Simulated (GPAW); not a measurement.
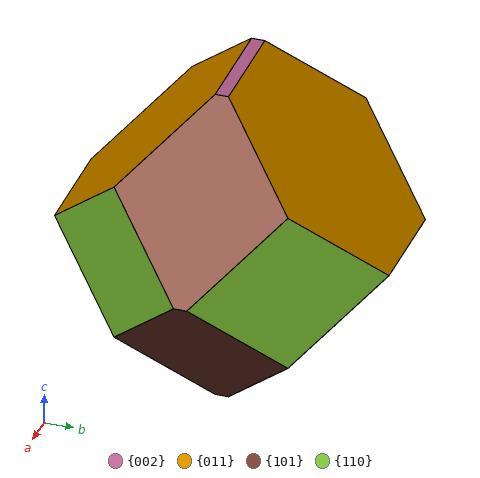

LuC2, space group Immm (No. 71), a = 3.556 Å, b = 4.674 Å, c = 4.863 Å, α = 90.00°, β = 90.00°, γ = 90.00°. BFDH (Bravais–Friedel–Donnay–Harker) growth shape, computed from the cell and space group alone: each face lies at a distance from the centre proportional to 1/d(hkl), with d taken for the first order that the space group does not extinguish. It ignores bonding, solvent and kinetics. Source: a cell listed in the Materials Project, as set up for an electronic-structure calculation. Forms under 0.4 % of the area are left out.

Q: How many faces does the whole crystal have, by form?

A: 14 faces: 4 of {011}, 4 of {101}, 4 of {110} and 2 of {002}.

Q: Which form makes up most of the surface, and how much?

A: {011}, with 4 faces and about 51 % of the area; its spacing is d = 3.370 Å.

Q: Why is the form written {002} rather than {001}?

A: The reflection 001 is extinguished by the lattice centring of Immm: equivalent layers repeat every d/2 = 2.432 Å, and the rule uses that shorter spacing.

Q: List the forms with their spacings and shares.

A:
```csv
form,faces,d (Å),share of area (%)
{011},4,3.370,51.2
{101},4,2.870,25.6
{110},4,2.830,22.3
{002},2,2.432,0.9
```

The PBE single point behind this (3 atoms in its input) took 94 s of wall time on one thread of AMD EPYC 7B13 (Zen 3). The host was shared with other jobs, which can slow a run.
